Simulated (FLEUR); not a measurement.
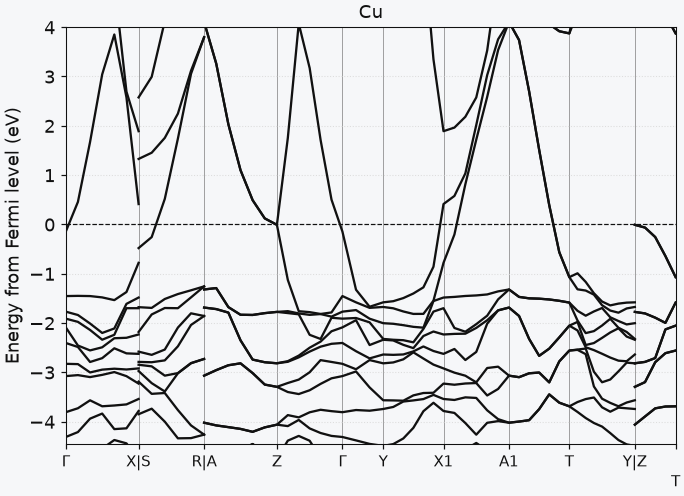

Band structure of Cu, space group Cmcm, 2 atoms in the primitive cell (a = 4.16 Å, b = 4.16 Å, c = 2.48 Å, α = 90.00°, β = 90.00°, γ = 145.93°). Method: SCAN, all-electron, no spin polarisation, no spin-orbit coupling, 11×11×11 k mesh, Fermi-Dirac smearing of 0.05 eV (FLEUR MaX-R8.1 (later development tree)). Energies are counted from the Fermi level. The path has few k points, so lines between them are rough.

A metal: bands cross the Fermi level along this path. At X1 the nearest levels lie 0.78 eV below and 0.41 eV above the Fermi level.

The meta-GGA is that of a development version, with a GGA for the radial functions and cores and without core tails. The k mesh is thin for a metal, so its Fermi level is uncertain. This isn't the form of Cu at room conditions, which is fcc. Bands are joined in order of energy, so crossings between the computed points show as kinks or gaps. In reduced coordinates of the cell that was run, X is (0.273, 0.273, 0), S is (0, 0.5, 0), R is (0, 0.5, 0.5), A is (0.273, 0.273, 0.5), Z is (0, 0, 0.5), Y is (−0.5, 0.5, 0), X1 is (−0.273, 0.727, 0), A1 is (−0.273, 0.727, 0.5) and T is (−0.5, 0.5, 0.5).

Cost: the SCAN band structure behind this (2 atoms in its input) took 3.2 min on one thread of Arm Neoverse V1. Launch command: `inpgen -f crystal.txt -profile fastHighL; fleur_MPI; fleur_MPI (bands)`. The host was shared with other jobs, which can slow a run.
